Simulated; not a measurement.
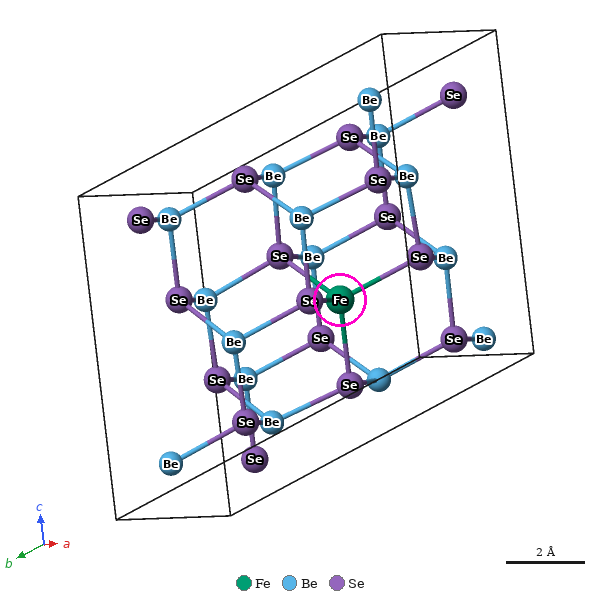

Drawn in the ball-and-stick manner and seen from a general direction. The edges of the supercell are marked. The host is BeSe, in a cell of 32 sites, and the cell carries a charge of +1. A ring marks the defect's site.

**What imperfection does the supercell contain?**

Iron on a beryllium site (a substitutional impurity). It is bonded to four Se in a tetrahedral arrangement at about 2.3 Å.

Computational set-up: unnamed code, DFT PBEsol, scalar-relativistic, plane waves, PAW, plane-wave cutoff 420 eV, k-grid 2×2×2, Gaussian smearing of 0.01 eV, collinear spins.

**Does the defective cell carry a moment?**

Yes, a net moment of 5.0 μB per cell in this solution.

The atoms were relaxed in the host's cell with DFT PBEsol, scalar-relativistic, plane waves, PAW.

Timing: the PBEsol relaxation behind this (32 atoms in its input) took 68 s on 4 threads of Arm Neoverse V2, with a peak memory of 2.1 GiB. The machine was shared with other jobs. The program was a development build.
